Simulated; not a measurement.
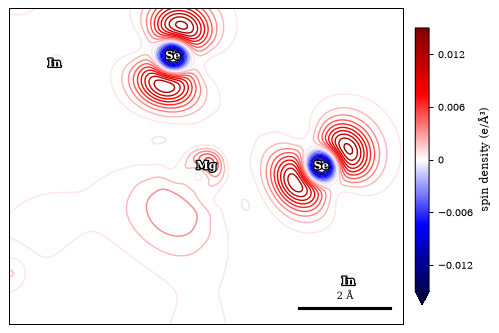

*Mg on an indium site in InSe (32-site supercell, relaxed). Spin density (up less down): a map on a plane through the defect site (centre) and two of its neighbours; periodic copies of the defect may show near the edges.*

Host space group P-6m2; k mesh 3×3×1, Gaussian smearing of 0.05 eV; spin-polarised. The host cell comes from a database of computed structures, not from a measurement. Periodic copies of the defect are only 8.1 Å apart, so its states may overlap. The defect started at one place with small seeded moments; other sites and spin states weren't tried.

Method: DFT PBE, scalar-relativistic, plane waves, PAW.

Core electrons are frozen (PAW), so the fields are smoothed inside the atomic spheres.

What does the spin density show?

The supercell carries 1.0 μB.
The unpaired spin is localised: about 75 % of it stands above the even share that like atoms far from the site hold, and about 20 % lies on the four atoms within 2.6 Å of the site, out of 32. The largest shares are on one In atom 3.1 Å from the site (25 %), three Se atoms 5.0 Å from the site (35 % together) and three Se atoms 2.5 Å from the site (20 % together).
Shares are sums over atomic cells sized by the Bader volumes.

Run times: 6 min (neutral defect) and 28 s (perfect supercell), on 4 threads of Arm Neoverse V1, on a shared host.
